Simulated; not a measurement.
**Single-point calculation, with input and output: Sn$_{8}$O (part 2 of 2)**

Continued. System: Sn$_{8}$O (slab, 9 atoms in the cell). Method: DFT, PBEsol, plane waves, PAW, no spin polarisation; cutoff 420 eV, 6×5×1 k-mesh, Methfessel–Paxton smearing of 0.01 eV. The structure derives from an entry of the Crystallography Open Database.

Geometry of the input (Å; fractional positions):
```
4.6256  0.0000  0.0000
0.0000  6.5416  0.0000
0.0000  0.0000  25.9384
Sn 0.5000  0.0000  0.3277
Sn 0.0000  0.2500  0.3277
Sn 0.0000  0.5000  0.4169
Sn 0.5000  0.7500  0.4169
Sn 0.5000  -0.0008  0.5078
Sn 0.0000  0.2508  0.5078
Sn 0.0000  0.5006  0.5966
Sn 0.5000  0.7494  0.5966
O  0.0000  0.6673  0.6574
```

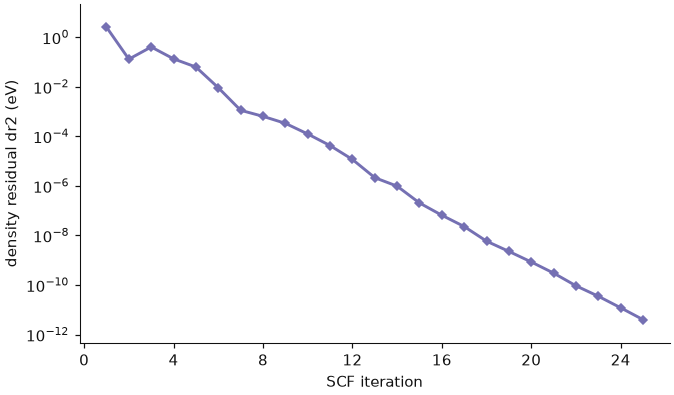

Fig. 1: Convergence of the self-consistent field: density residual dr2 against the SCF iteration. The residual comes down, with one marked jump up, by a factor of about 3, at step 3.

```
SCF converged after 25 iterations
Stability not checked: this state was not tested for a lower state beside it, because cold or Methfessel-Paxton smearing, or corrected tetrahedra, fill the levels in a way that the test cannot read (fill_not_monotonic; see scf.lower_state_search)
Free energy (F): -48153.165018 eV
Harris-Foulkes:  -48153.165018 eV  (|F-HF|=0.00e0)
Internal energy: -48153.164956 eV  (E = F + TS)
E sigma→0 (E₀):  -48153.165002 eV
Entropy (-TS):   -0.000062 eV (-0.007 meV/atom)
Fermi energy:    -0.708903 eV
Dipole field:    D = -0.060600 V/Å  (p = -0.262844 e·Å, saw-weighted, corrected)
Work function:   Φ+ = 6.0056 eV   Φ− = 4.4337 eV
Levels:          The Fermi level and band energies are counted from a zero that moves with the ramp; work functions are not
--- Per-component energies (eV) ---
  E_band       = -1962.203536
  E_kinetic    = 1666.114151
  E_local      = -81124.634277  (includes V_loc(G=0)·N_el)
  E_nonlocal   = -194.813680
  E_hartree    = 40714.754934
  E_xc         = -3100.512091
  E_vxc        = -860.326376  (∫ρ·V_xc dr)
  E_paw        = -32673.312141  (= ΣΔE_a)
  E_vpaw       = -2874.288390  (= ΣTr[D̂ρ^β])
  E_aug_tail   = 0.002301  (compensation charges beyond the density's cutoff)
  E_efield     = 0.007964  (sawtooth field / dipole correction)
  E_vefield    = -3.766923  (∫n·V_field dr)
  E_ewald      = 26556.913877
  E_core_change = 2.314006  (= ΣΔE_core)
  E_smearing   = -0.000062  (= −TS)
  E_closure    = -0.000000  (closes the sum)
  Σ components = -48153.165018   (vs F -48153.165018, Δ=0.00e0)
--- Forces (eV/Å), atoms counted from 1 ---
  atom   1  Sn     0.00000000     0.05372153    -0.01620515
  atom   2  Sn     0.00000000    -0.06890379    -0.04235607
  atom   3  Sn     0.00000000    -0.04080534     0.05880843
  atom   4  Sn     0.00000000     0.11644443     0.02620750
  atom   5  Sn     0.00000000    -0.09016923     0.03237271
  atom   6  Sn     0.00000000    -0.09056590    -0.27556993
  atom   7  Sn     0.00000000    -0.63671562    -0.34222710
  atom   8  Sn     0.00000000     0.21170512     0.59493968
  atom   9  O      0.00000000     0.54528882    -0.03597094
  max |Σ_I F_I| component: 8.74e-7 eV/Å
--- Band table (eV; the first three rows and the last of 12) ---
  k-point 0: bands = ["-22.5625", "-22.3440", "-22.2702", "-22.2494", "-22.2295", "-22.2048", "-22.1723", "-22.1663", "-22.1461", "-22.1229", "-22.1103", "-22.0846", "-22.0809", "-22.0686", "-22.0014", "-21.9870", "-21.9805", "-21.9801", "-21.9638", "-21.9376", "-21.9353", "-21.9081", "-21.8998", "-21.8748", "-21.8744", "-21.8352", "-21.8225", "-21.8214", "-21.8031", "-21.7898", "-21.7675", "-21.7632", "-21.7462", "-21.7087", "-21.6947", "-21.6557", "-21.6057", "-21.6033", "-21.5802", "-21.5005", "-17.5771", "-10.6636", "-9.8009", "-8.6809", "-8.0962", "-7.5941", "-6.5427", "-4.9872", "-3.8785", "-3.8093", "-3.3883", "-3.1262", "-2.6007", "-2.5074", "-2.0880", "-1.6855", "-1.2755", "-1.0668", "-0.7660", "-0.0222", "0.0183", "0.4952", "0.6893", "1.0749", "1.2873", "1.6936", "1.9894", "2.2671", "2.7683", "2.9719", "3.1831"]
  k-point 1: bands = ["-22.5622", "-22.3435", "-22.2684", "-22.2515", "-22.2309", "-22.2033", "-22.1689", "-22.1661", "-22.1449", "-22.1217", "-22.1154", "-22.0926", "-22.0795", "-22.0661", "-21.9962", "-21.9955", "-21.9829", "-21.9826", "-21.9601", "-21.9427", "-21.9288", "-21.9120", "-21.8956", "-21.8683", "-21.8669", "-21.8334", "-21.8266", "-21.8211", "-21.8052", "-21.7991", "-21.7640", "-21.7625", "-21.7506", "-21.7037", "-21.6882", "-21.6568", "-21.6088", "-21.6022", "-21.5826", "-21.5016", "-17.5771", "-10.5447", "-9.7196", "-8.8194", "-8.7815", "-6.8070", "-6.4962", "-5.2692", "-4.0088", "-3.7953", "-3.3261", "-2.9648", "-2.5426", "-2.4000", "-2.1394", "-1.6606", "-1.1200", "-0.9770", "-0.7794", "-0.1649", "-0.1625", "0.3731", "0.7259", "0.8589", "1.0867", "1.6892", "2.2881", "2.4340", "2.7658", "2.9463", "3.4231"]
  k-point 2: bands = ["-22.5617", "-22.3426", "-22.2652", "-22.2556", "-22.2321", "-22.1995", "-22.1643", "-22.1617", "-22.1519", "-22.1263", "-22.1129", "-22.1026", "-22.0791", "-22.0590", "-22.0056", "-21.9928", "-21.9913", "-21.9816", "-21.9648", "-21.9409", "-21.9271", "-21.9070", "-21.8853", "-21.8602", "-21.8600", "-21.8373", "-21.8300", "-21.8241", "-21.8090", "-21.7974", "-21.7651", "-21.7620", "-21.7618", "-21.6933", "-21.6753", "-21.6610", "-21.6154", "-21.5989", "-21.5878", "-21.5034", "-17.5770", "-10.1968", "-9.6715", "-9.3753", "-9.0822", "-6.3546", "-6.0045", "-5.5204", "-4.6273", "-3.7728", "-3.3334", "-2.7843", "-2.2380", "-2.0935", "-1.6892", "-1.6590", "-1.3919", "-1.0751", "-0.8131", "-0.4298", "-0.3446", "0.1459", "0.6154", "0.9773", "1.0827", "1.5942", "2.3031", "2.7638", "3.0261", "3.2207", "3.5046"]
  k-point 11: bands = ["-22.5742", "-22.3388", "-22.2817", "-22.2566", "-22.2517", "-22.1829", "-22.1777", "-22.1518", "-22.1325", "-22.1016", "-22.0845", "-22.0767", "-22.0696", "-22.0467", "-22.0295", "-22.0042", "-21.9873", "-21.9668", "-21.9396", "-21.9254", "-21.9225", "-21.9032", "-21.8898", "-21.8840", "-21.8807", "-21.8674", "-21.8550", "-21.8358", "-21.8278", "-21.7866", "-21.7459", "-21.7430", "-21.7247", "-21.7214", "-21.7095", "-21.6858", "-21.6160", "-21.6124", "-21.5272", "-21.5178", "-17.5362", "-9.1199", "-9.0991", "-8.2895", "-8.2264", "-7.3022", "-7.1667", "-6.7617", "-6.7296", "-3.7929", "-3.6656", "-3.5791", "-3.1484", "-2.9047", "-2.4784", "-2.4186", "-1.7741", "-1.2422", "-1.2217", "-0.5754", "-0.1248", "0.4157", "1.4920", "1.7073", "2.0934", "2.1077", "2.8636", "3.0074", "3.6582", "3.7997", "3.8241"]
```

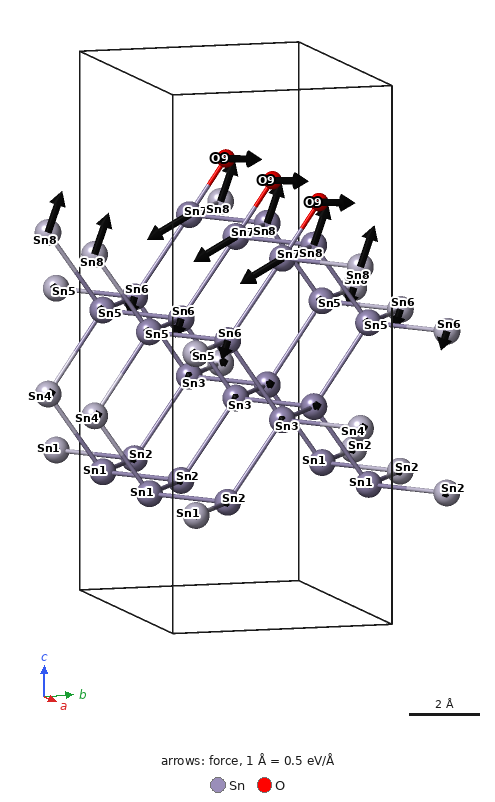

Fig. 2: Forces on the atoms as black arrows (ball-and-stick view of the 2 × 1 repeat of the cell, with the vacuum cut short, seen slightly off an axis; neighbours outside the cell are drawn fainter; atoms are numbered from 1 in the order of the input). The largest act on Sn7 (0.72 eV/Å); Sn8 (0.63 eV/Å); O9 (0.55 eV/Å); Sn6 (0.29 eV/Å). The geometry is not a stationary point of this energy.

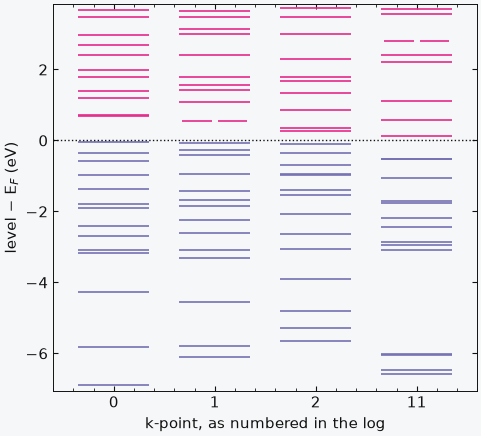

Fig. 3: Kohn–Sham levels near the Fermi level (dotted) at the few k-points that the log prints; levels within 0.02 eV of each other stand side by side. The system is metallic on the full mesh.

### Summary

- outcome: converged
- electrons treated: 118
- free energy: −48153.1650 eV
- Fermi energy: −0.709 eV
- gap on the k-point mesh: none (metallic)
- largest force (length of the vector): 0.723 eV/Å
- wall time: 83 s (CPU time 2.6 min)
- peak memory: 1.3 GiB

Settings noted for this run: scf.convergence.dr2_threshold set to 1e-11; scf.occupations.method set to methfessel_paxton (from gaussian); scf.occupations.width set to 0.01 (from 0.1).
